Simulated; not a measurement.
Run report: GeS, geometry relaxation (part 1 of 2)

- system: GeS (slab, 4 atoms in the cell)
- method: DFT PBE+D3(BJ), scalar-relativistic, plane waves, PAW, no spin polarisation

The structure derives from an entry of the Crystallography Open Database. It belongs to a series of runs on one base structure; here: one layer taken out of the bulk.

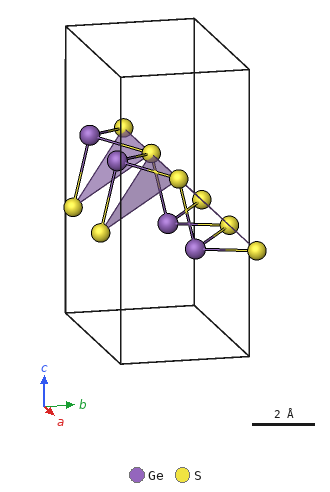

Figure 1. The input geometry (polyhedral view of the 2 × 1 repeat of the cell, with the vacuum cut short, seen slightly off an axis; polyhedra are completed across the faces of the cell). An atom can appear more than once, as a periodic image.

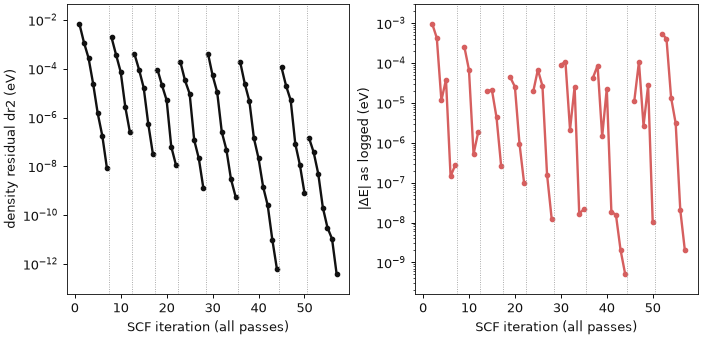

Figure 2. Convergence of the self-consistent field: density residual dr2 and size of the energy change against the SCF iteration. The dotted lines part the SCF passes of the relaxation: geometry steps, rejected trials and re-solves on a re-selected basis. The 9 passes take 5 to 9 iterations each, 57 in all.

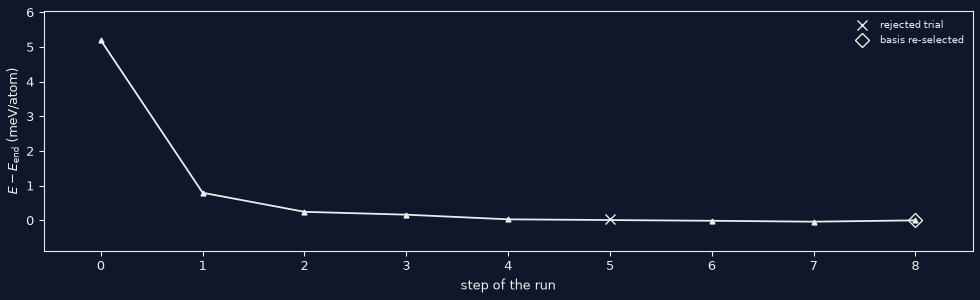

Figure 3. Progress of the relaxation, step by step (the first geometry is step 0 here and step 1 in the log).

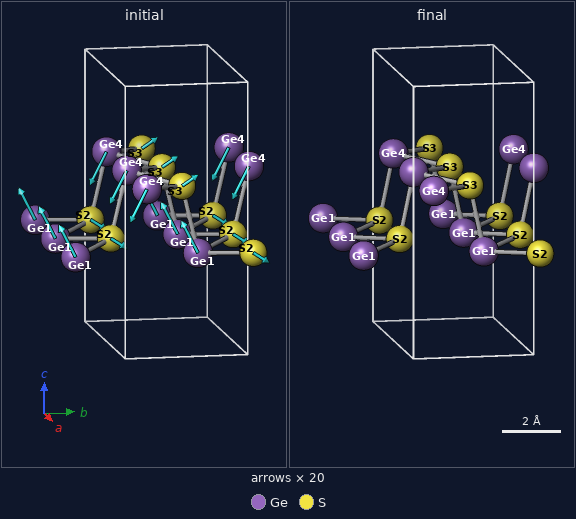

Figure 4. Before (left) and after (right) the relaxation, at one scale (ball-and-stick view of the 2 × 1 repeat of the cell, with the vacuum cut short, with bonded neighbours outside it, seen slightly off an axis). The teal arrows give the displacements (without the part carried along by the change of the cell), magnified 20 times. The energy falls by 5.2 meV per atom in 7 geometry steps. The largest force component goes from 0.29 to 0.0024 eV/Å. The line search rejected the trial step at point 5 (counted from 0) and went back. The largest moves relative to the cell, 0.068 Å, are those of Ge1 and Ge4. By element the largest moves are Ge 0.068 Å, S 0.037 Å. In the plane the drawn cell goes a 7.365 → 7.378 Å (+0.2 %), b 4.353 → 4.279 Å (−1.7 %). Among the contacts that change: Ge1–S3 2.463 → 2.408 Å, Ge1–S2 2.463 → 2.480 Å. Among the angles that change: Ge1–S3–Ge4 105.1° → 102.3°. A last SCF at the same geometry on a re-selected plane-wave basis shifts the energy by +0.0 meV per atom. (Atoms are counted from 1 in the order of the input.)

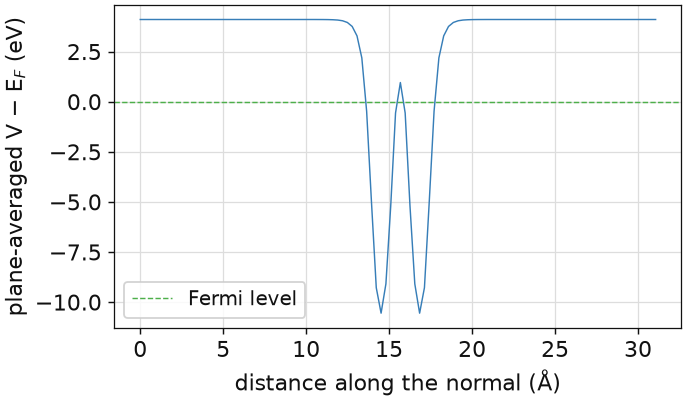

Figure 5. Plane average of the electrostatic potential energy of an electron across the cell, from the Fermi level. The vacuum level lies 4.11 eV above the Fermi level.

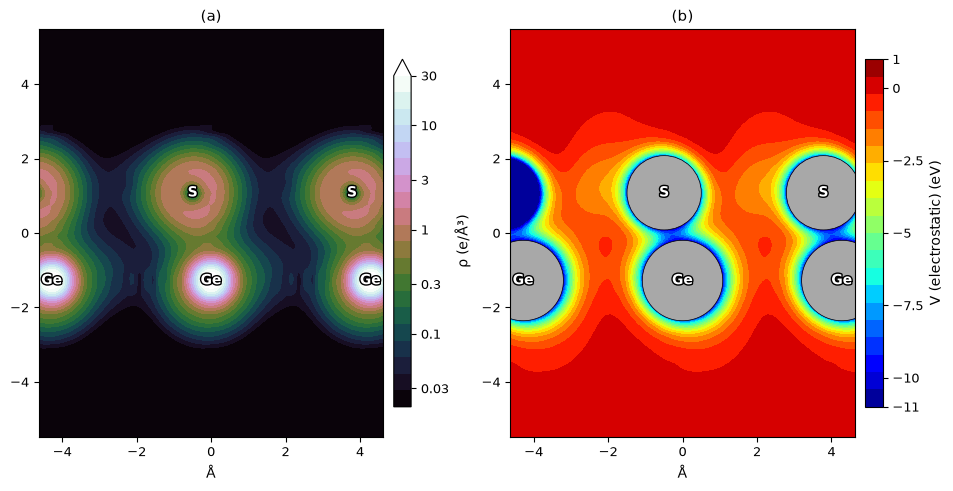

Figure 6. (a) valence charge density (pseudo); (b) electrostatic potential energy of an electron on the (100) plane of the calculation cell, a cut from vacuum to vacuum. Grey discs, where drawn, cover atomic cores. The section cuts through Ge and S sites. Ge–S (2.41 Å): ρ at the midpoint is about 0.51 e/Å³. The density dies away to nearly zero in the vacuum. In a PAW calculation such maps are meaningful between the atoms, not at the nuclei.

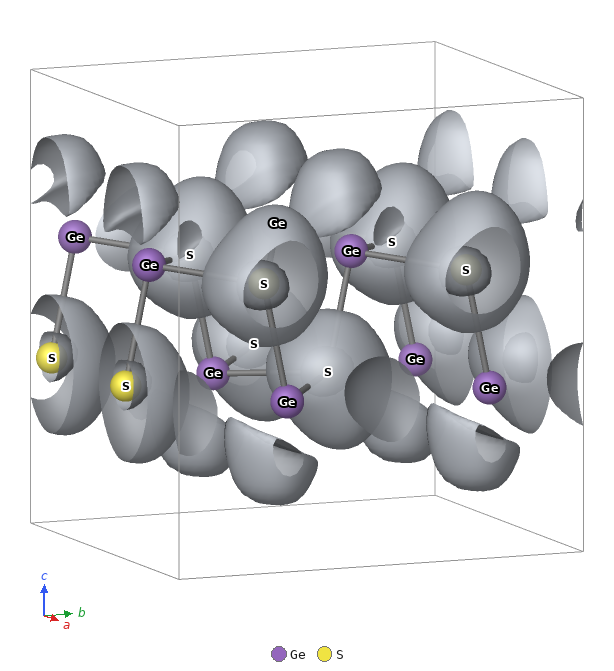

Figure 7. Isosurface of the ELF at 0.65 (grey), seen slightly off an axis. Core shells and regions of very low density are left out. Sticks mark near contacts. Along the contacts the grid gives the following. Ge–S (2.41 Å): the ELF is about 0.70 at the midpoint. Ge–S (2.48 Å): the ELF is about 0.65 at the midpoint.

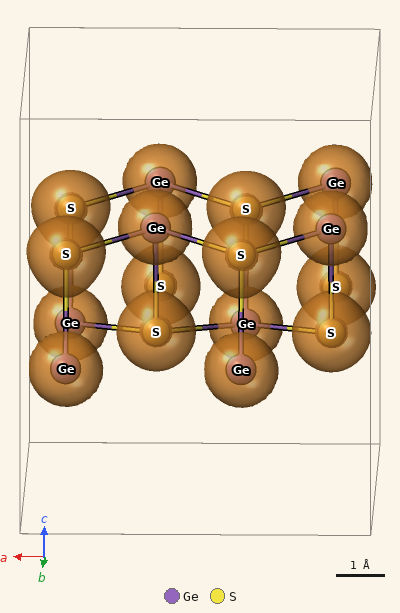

Figure 8. Isosurface of the valence charge density (pseudo) at 0.8 e/Å³ (orange), seen at an oblique angle. Sticks mark near contacts. At this value the density breaks into separate islands; it holds about 60 % of the electrons treated as valence (semicore included). It is pinched off along the Ge–S (2.41 Å) and Ge–S (2.48 Å) contacts. On the grid the lowest density along these lines, outside the cores, is 0.5 e/Å³ (Ge–S, 2.41 Å) and 0.44 e/Å³ (Ge–S, 2.48 Å).

The input that produced these results follows, with the program's output.

Input file:
```yaml
crystal:
  lattice:
    - [3.6824656371, 0.0, 0.0]
    - [0.0, 4.3527660185, 0.0]
    - [0.0, 0.0, 31.3507275037]
  atoms:
    - { symbol: Ge, position: [0.75, 0.6349001725, 0.4573317118] }
    - { symbol: S, position: [0.25, 0.0051416875, 0.466201977] }
    - { symbol: S, position: [0.75, 0.5051416875, 0.533798023] }
    - { symbol: Ge, position: [0.25, 0.1349001725, 0.5426682882] }
  periodic: [true, true, false]
basis:
  ecutwfc: 420
kpoints:
  mp_grid: { grid: [8, 6, 1] }
hamiltonian:
  xc: pbe
  dispersion: d3bj
scf:
  occupations: { method: gaussian, width: 0.02 }
output:
  forces: true
  stress: true
  eigenvalues: true
  write_density: true
  write_potential: true
  elf: true
  volumetric_format: npy
relax:
  adjacent_minimum: "off"
  f_tol: 0.005
  max_steps: 80
  cell: { stress_2d_tol: 0.02 }
```

Launch command:
```bash
dft run input.yaml --threads 2 --pin off --max-ram 5120MiB --backend cpu --events-out ev --progress --plain --runs-dir out
```

The program's output:
```
Engine: dft, x86_64-unknown-linux-gnu
Pseudopotentials: kind: paw
Pseudopotential: Ge, paw, valence charge 14, recommended cutoff 420 eV (normal), Ge.paw
Pseudopotential: S, paw, valence charge 6, recommended cutoff 420 eV (normal), S.paw
Functional definition: PBE
  parameter kappa = 0.804
  parameter beta = 0.06672455060314922
  exchange = pbe_x(kappa = kappa, mu = beta*pi^2/3)
  correlation = pbe_c(beta = beta)
Crystal: 4 atoms, lattice volume = 502.518 Å³
Basis set: ecut = 420 eV, 9867 PW (Γ), exchange–correlation on 50×60×432 points (8 copies of the dense FFT grid, shifted against one another)
Bands: 24, of which v1, the nominal top of the filled ones, is band 20 counted from 1 (19 counted from 0)
Symmetry: 4 space group operations
Space group: Pmn21 (ITA 31), of the structure as read, at distance tolerance 8.0e-5 Å
k-points: 20 of 48 (time reversal used)
Non-local potential: Ge, projectors of the file, l = 0: 2, l = 1: 2, l = 2: 3, l = 3: 1
Non-local potential: S, projectors of the file, l = 0: 2, l = 1: 2, l = 2: 2
PAW form: soft (Blöchl's): semilocal exchange-correlation on the pseudo side does not see the compensation charge
PAW one-centre angular grid: Ge, 590 points (default); XC on 64 Gauss nodes
PAW one-centre angular grid: S, 110 points (default); XC on 64 Gauss nodes
Initial density: superposition of atomic densities (neutral atoms: chi_scale 0, normalization atom), corrected by the library's trained network
Initial wavefunctions: pseudopotential atomic-orbital guess
Functional: x = pbe(κ = 0.804, μ = 0.2195149727645171), c = pbe(β = 0.06672455060314922)
SCF iter   1: F=—  HF=-10395.885249 eV  |F-HF|=—  |Δ(HF+E_count)|=         —  Δρ=9.45e-4  dr2=7.00e-3  ethr=1.77e-3  ⟨swp⟩=10.2  Hψ=2789  notcnv=0
preconditioner: auto → Resta (q_TF=auto, 1.789 Å⁻¹)  ε∞=1.7  [insulator: Δε(μ)=1.602 eV  Ē_g=8.575 eV  σ=0.020 eV  W_gap=1.00  n_scr=48 (ndim 8)  ℏωp=7.4 eV  f_vac=0.784  D(μ)=0.00/eV (n_scr^D=0)  ε∞_Penn≈1.7  vacuum switching on, ρ_ref=5.3e-3 e/Å³]
SCF iter   2: F=—  HF=-10395.884279 eV  |F-HF|=—  |Δ(HF+E_count)|=   9.70e-4  Δρ=4.11e-4  dr2=1.19e-3  ethr=1.75e-5  ⟨swp⟩=3.2  Hψ=1351  notcnv=0
SCF iter   3: F=—  HF=-10395.884706 eV  |F-HF|=—  |Δ(HF+E_count)|=   4.27e-4  Δρ=1.76e-4  dr2=2.74e-4  ethr=2.98e-6  ⟨swp⟩=3.0  Hψ=1110  notcnv=0
SCF iter   4: F=—  HF=-10395.884718 eV  |F-HF|=—  |Δ(HF+E_count)|=   1.16e-5  Δρ=5.22e-5  dr2=2.41e-5  ethr=6.86e-7  ⟨swp⟩=3.1  Hψ=914  notcnv=0
SCF iter   5: F=—  HF=-10395.884756 eV  |F-HF|=—  |Δ(HF+E_count)|=   3.83e-5  Δρ=1.60e-5  dr2=1.47e-6  ethr=6.03e-8  ⟨swp⟩=2.9  Hψ=703  notcnv=0
SCF iter   6: F=—  HF=-10395.884756 eV  |F-HF|=—  |Δ(HF+E_count)|=   1.45e-7  Δρ=6.39e-6  dr2=1.75e-7  ethr=3.67e-9  ⟨swp⟩=2.9  Hψ=954  notcnv=0
SCF iter   7: F=-10395.884756 eV  HF=-10395.884756 eV  |F-HF|=1.48e-8  |Δ(HF+E_count)|=   2.76e-7  Δρ=1.18e-6  dr2=8.33e-9  ethr=2.50e-10  ⟨swp⟩=15.3  Hψ=4532  notcnv=0
SCF 1 converged in 7 iterations: F = -10395.884756 eV  dr2 = 8.33e-9
  greatest PAW one-centre occupation: 0.998 electrons in one spin orbital (limit 2), on the Ge atom at site 0 (counted from 0), in its partial waves of l = 2
relax step   1: F+E_penalty+E_count = -10395.88475636 eV  Δ(F+E_penalty+E_count) = +0.000e0 eV  max|allowed force component| = 2.918e-1 eV/Å  Δτ_max = 0.0000 Å  P = -0.516 N/m  Ω = 502.518 Å³  fix = [c, alpha, beta]  reactions: c +0.000 N/m  (7 SCF iters, dr2 threshold 1.00e-7 eV, accepted)
Crystal: 4 atoms, lattice volume = 496.857 Å³
Basis set: ecut = 420 eV, 9739 PW (Γ), exchange–correlation on 50×60×432 points (8 copies of the dense FFT grid, shifted against one another)
Initial density: handed on by an earlier stage of this run
Initial wavefunctions: those handed on with the density
iter 1 solved again at ethr=5.00e-6 eV; its pass at ethr=3.10e-3 eV (dr2=2.00e-3 eV) is discarded
SCF iter   1: F=—  HF=-10395.902537 eV  |F-HF|=—  |Δ(HF+E_count)|=         —  Δρ=6.76e-4  dr2=1.93e-3  ethr=5.00e-6  ⟨swp⟩=2.6  Hψ=3289  notcnv=0
preconditioner: auto → Resta (q_TF=auto, 1.793 Å⁻¹)  ε∞=1.7  [insulator: Δε(μ)=1.667 eV  Ē_g=8.658 eV  σ=0.020 eV  W_gap=1.00  n_scr=48 (ndim 8)  ℏωp=7.5 eV  f_vac=0.787  D(μ)=0.00/eV (n_scr^D=0)  ε∞_Penn≈1.7  vacuum switching on, ρ_ref=5.4e-3 e/Å³]
SCF iter   2: F=—  HF=-10395.902281 eV  |F-HF|=—  |Δ(HF+E_count)|=   2.56e-4  Δρ=3.55e-4  dr2=3.67e-4  ethr=4.82e-6  ⟨swp⟩=2.4  Hψ=769  notcnv=0
SCF iter   3: F=—  HF=-10395.902349 eV  |F-HF|=—  |Δ(HF+E_count)|=   6.78e-5  Δρ=1.16e-4  dr2=7.32e-5  ethr=9.17e-7  ⟨swp⟩=2.4  Hψ=711  notcnv=0
SCF iter   4: F=—  HF=-10395.902348 eV  |F-HF|=—  |Δ(HF+E_count)|=   5.23e-7  Δρ=2.69e-5  dr2=2.69e-6  ethr=1.83e-7  ⟨swp⟩=2.8  Hψ=709  notcnv=0
SCF iter   5: F=-10395.902350 eV  HF=-10395.902350 eV  |F-HF|=9.06e-8  |Δ(HF+E_count)|=   1.83e-6  Δρ=6.45e-6  dr2=2.50e-7  ethr=1.00e-9  ⟨swp⟩=16.4  Hψ=4953  notcnv=0
SCF 2 converged in 5 iterations: F = -10395.902350 eV  dr2 = 2.50e-7
relax step   2: F+E_penalty+E_count = -10395.90235024 eV  Δ(F+E_penalty+E_count) = -1.759e-2 eV  max|allowed force component| = 8.174e-2 eV/Å  Δτ_max = 0.0342 Å  P = +0.048 N/m  Ω = 496.857 Å³  energy of the carried Pulay correction = +1.112e-4 eV  fix = [c, alpha, beta]  reactions: c +0.000 N/m  (5 SCF iters, dr2 threshold 4.00e-7 eV, accepted)
Crystal: 4 atoms, lattice volume = 495.908 Å³
Basis set: ecut = 420 eV, 9715 PW (Γ), exchange–correlation on 50×60×432 points (8 copies of the dense FFT grid, shifted against one another)
iter 1 solved again at ethr=9.49e-7 eV; its pass at ethr=3.10e-3 eV (dr2=3.80e-4 eV) is discarded
SCF iter   1: F=—  HF=-10395.904552 eV  |F-HF|=—  |Δ(HF+E_count)|=         —  Δρ=3.68e-4  dr2=3.99e-4  ethr=9.49e-7  ⟨swp⟩=3.1  Hψ=3094  notcnv=0
preconditioner: auto → Resta (q_TF=auto, 1.793 Å⁻¹)  ε∞=1.7  [insulator: Δε(μ)=1.675 eV  Ē_g=8.679 eV  σ=0.020 eV  W_gap=1.00  n_scr=48 (ndim 8)  ℏωp=7.5 eV  f_vac=0.788  D(μ)=0.00/eV (n_scr^D=0)  ε∞_Penn≈1.7  vacuum switching on, ρ_ref=5.5e-3 e/Å³]
SCF iter   2: F=—  HF=-10395.904532 eV  |F-HF|=—  |Δ(HF+E_count)|=   2.01e-5  Δρ=1.94e-4  dr2=9.08e-5  ethr=9.49e-7  ⟨swp⟩=2.5  Hψ=859  notcnv=0
SCF iter   3: F=—  HF=-10395.904553 eV  |F-HF|=—  |Δ(HF+E_count)|=   2.11e-5  Δρ=4.32e-5  dr2=1.67e-5  ethr=2.27e-7  ⟨swp⟩=3.0  Hψ=1056  notcnv=0
SCF iter   4: F=—  HF=-10395.904549 eV  |F-HF|=—  |Δ(HF+E_count)|=   4.35e-6  Δρ=1.05e-5  dr2=5.43e-7  ethr=4.17e-8  ⟨swp⟩=2.1  Hψ=898  notcnv=0
SCF iter   5: F=-10395.904549 eV  HF=-10395.904549 eV  |F-HF|=4.91e-8  |Δ(HF+E_count)|=   2.69e-7  Δρ=2.91e-6  dr2=3.25e-8  ethr=1.00e-9  ⟨swp⟩=15.4  Hψ=4475  notcnv=0
the search or the solves at the SCF's close seem to have found levels that the self-consistency loop had missed (the run counts 2). By its estimate they hold under 1e-12 electrons; where the run keeps them, the occupations were computed again with them
SCF 3 converged in 5 iterations: F = -10395.904549 eV  dr2 = 3.25e-8
  greatest PAW one-centre occupation: 0.998 electrons in one spin orbital (limit 2), on the Ge atom at site 3 (counted from 0), in its partial waves of l = 2
relax step   3: F+E_penalty+E_count = -10395.90454882 eV  Δ(F+E_penalty+E_count) = -2.199e-3 eV  max|allowed force component| = 1.322e-2 eV/Å  Δτ_max = 0.0187 Å  P = +0.110 N/m  Ω = 495.908 Å³  energy of the carried Pulay correction = +1.300e-4 eV  fix = [c, alpha, beta]  reactions: c +0.000 N/m  (5 SCF iters, dr2 threshold 4.00e-7 eV, accepted)
Crystal: 4 atoms, lattice volume = 496.751 Å³
iter 1 solved again at ethr=2.15e-7 eV; its pass at ethr=3.10e-3 eV (dr2=8.59e-5 eV) is discarded
SCF iter   1: F=—  HF=-10395.904949 eV  |F-HF|=—  |Δ(HF+E_count)|=         —  Δρ=1.65e-4  dr2=9.26e-5  ethr=2.15e-7  ⟨swp⟩=3.5  Hψ=3206  notcnv=0
preconditioner: auto → Resta (q_TF=auto, 1.793 Å⁻¹)  ε∞=1.7  [insulator: Δε(μ)=1.675 eV  Ē_g=8.674 eV  σ=0.020 eV  W_gap=1.00  n_scr=48 (ndim 8)  ℏωp=7.5 eV  f_vac=0.788  D(μ)=0.00/eV (n_scr^D=0)  ε∞_Penn≈1.7  vacuum switching on, ρ_ref=5.5e-3 e/Å³]
SCF iter   2: F=—  HF=-10395.904905 eV  |F-HF|=—  |Δ(HF+E_count)|=   4.38e-5  Δρ=8.82e-5  dr2=2.06e-5  ethr=2.15e-7  ⟨swp⟩=2.0  Hψ=629  notcnv=0
SCF iter   3: F=—  HF=-10395.904880 eV  |F-HF|=—  |Δ(HF+E_count)|=   2.55e-5  Δρ=2.02e-5  dr2=5.09e-6  ethr=5.16e-8  ⟨swp⟩=2.9  Hψ=738  notcnv=0
SCF iter   4: F=—  HF=-10395.904879 eV  |F-HF|=—  |Δ(HF+E_count)|=   9.56e-7  Δρ=3.83e-6  dr2=6.42e-8  ethr=1.27e-8  ⟨swp⟩=2.4  Hψ=663  notcnv=0
SCF iter   5: F=-10395.904879 eV  HF=-10395.904879 eV  |F-HF|=3.00e-8  |Δ(HF+E_count)|=   9.90e-8  Δρ=1.91e-6  dr2=1.18e-8  ethr=1.28e-10  ⟨swp⟩=13.9  Hψ=4364  notcnv=0
SCF 4 converged in 5 iterations: F = -10395.904879 eV  dr2 = 1.18e-8
relax step   4: F+E_penalty+E_count = -10395.90487904 eV  Δ(F+E_penalty+E_count) = -3.302e-4 eV  max|allowed force component| = 9.013e-3 eV/Å  Δτ_max = 0.0062 Å  P = +0.039 N/m  Ω = 496.751 Å³  energy of the carried Pulay correction = +1.133e-4 eV  fix = [c, alpha, beta]  reactions: c +0.000 N/m  (5 SCF iters, dr2 threshold 5.11e-8 eV, accepted)
Crystal: 4 atoms, lattice volume = 496.224 Å³
Basis set: ecut = 420 eV, 9727 PW (Γ), exchange–correlation on 50×60×432 points (8 copies of the dense FFT grid, shifted against one another)
iter 1 solved again at ethr=4.48e-7 eV; its pass at ethr=3.10e-3 eV (dr2=1.79e-4 eV) is discarded
SCF iter   1: F=—  HF=-10395.905530 eV  |F-HF|=—  |Δ(HF+E_count)|=         —  Δρ=2.01e-4  dr2=1.84e-4  ethr=4.48e-7  ⟨swp⟩=4.2  Hψ=3444  notcnv=0
preconditioner: auto → Resta (q_TF=auto, 1.793 Å⁻¹)  ε∞=1.7  [insulator: Δε(μ)=1.676 eV  Ē_g=8.671 eV  σ=0.020 eV  W_gap=1.00  n_scr=48 (ndim 8)  ℏωp=7.5 eV  f_vac=0.788  D(μ)=0.00/eV (n_scr^D=0)  ε∞_Penn≈1.7  vacuum switching on, ρ_ref=5.5e-3 e/Å³]
SCF iter   2: F=—  HF=-10395.905510 eV  |F-HF|=—  |Δ(HF+E_count)|=   1.95e-5  Δρ=9.80e-5  dr2=3.30e-5  ethr=4.48e-7  ⟨swp⟩=2.0  Hψ=610  notcnv=0
SCF iter   3: F=—  HF=-10395.905442 eV  |F-HF|=—  |Δ(HF+E_count)|=   6.82e-5  Δρ=3.80e-5  dr2=9.50e-6  ethr=8.24e-8  ⟨swp⟩=3.0  Hψ=796  notcnv=0
SCF iter   4: F=—  HF=-10395.905416 eV  |F-HF|=—  |Δ(HF+E_count)|=   2.65e-5  Δρ=6.07e-6  dr2=1.18e-7  ethr=2.37e-8  ⟨swp⟩=2.5  Hψ=719  notcnv=0
SCF iter   5: F=—  HF=-10395.905416 eV  |F-HF|=—  |Δ(HF+E_count)|=   1.59e-7  Δρ=2.11e-6  dr2=2.10e-8  ethr=4.07e-11  ⟨swp⟩=14.5  Hψ=4553  notcnv=0
SCF iter   6: F=-10395.905416 eV  HF=-10395.905416 eV  |F-HF|=4.84e-9  |Δ(HF+E_count)|=   1.26e-8  Δρ=5.73e-7  dr2=1.24e-9  ethr=4.07e-11  ⟨swp⟩=10.1  Hψ=3167  notcnv=0
SCF 5 converged in 6 iterations: F = -10395.905416 eV  dr2 = 1.24e-9
```

Timing: a run of the PBE+D3(BJ) cell relaxation behind this (4 atoms in its input) took 2 min of wall time on 2 threads of Arm Neoverse V1, with a peak memory of 0.69 GiB. The host was shared, so the time is rough. The program was a development build.
